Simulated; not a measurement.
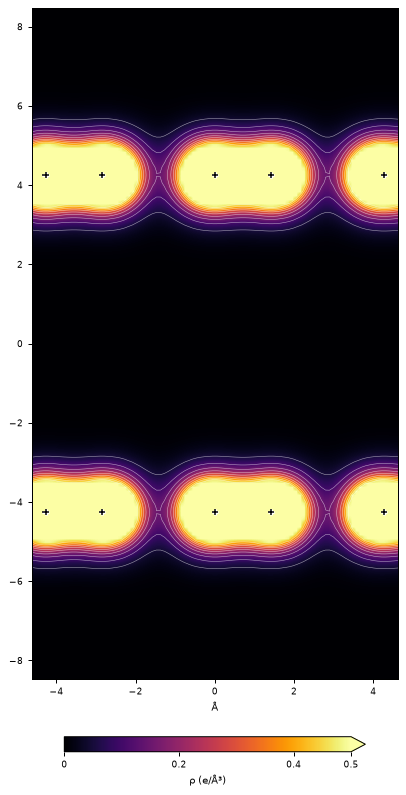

The valence charge density (pseudo) on a plane through atoms (crosses mark nuclei in the plane).

These are results of an electronic-structure code, DFT PBE, scalar-relativistic, plane waves, PAW, not measurements.

Candidates:
A. Zr3Hg, a = 5.60 Å, b = 5.60 Å, c = 5.60 Å, α = 90.00°, β = 90.00°, γ = 90.00°. Space group Pm-3n; started from the database_223 prototype, which need not be the ambient phase.
B. Li2S, a = 5.71 Å, b = 5.71 Å, c = 5.71 Å, α = 90.00°, β = 90.00°, γ = 90.00°. Space group Fm-3m.
C. C (slab), a = 2.47 Å, b = 2.47 Å, c = 23.52 Å, α = 90.00°, β = 90.00°, γ = 120.00°. 

**Which system is this?**

Candidate C: C on the (110) plane of the calculation cell, a cut from vacuum to vacuum, which holds C. C–C (1.42 Å): the density is about 2 e/Å³ at the midpoint.

Time and hardware: 3 timed runs behind this (inputs of 3 to 8 atoms) needed 3.9 to 56 s of wall time each, on one thread of various AMD EPYC and Intel Xeon processors. The hosts were shared with other jobs. The program was a development build.
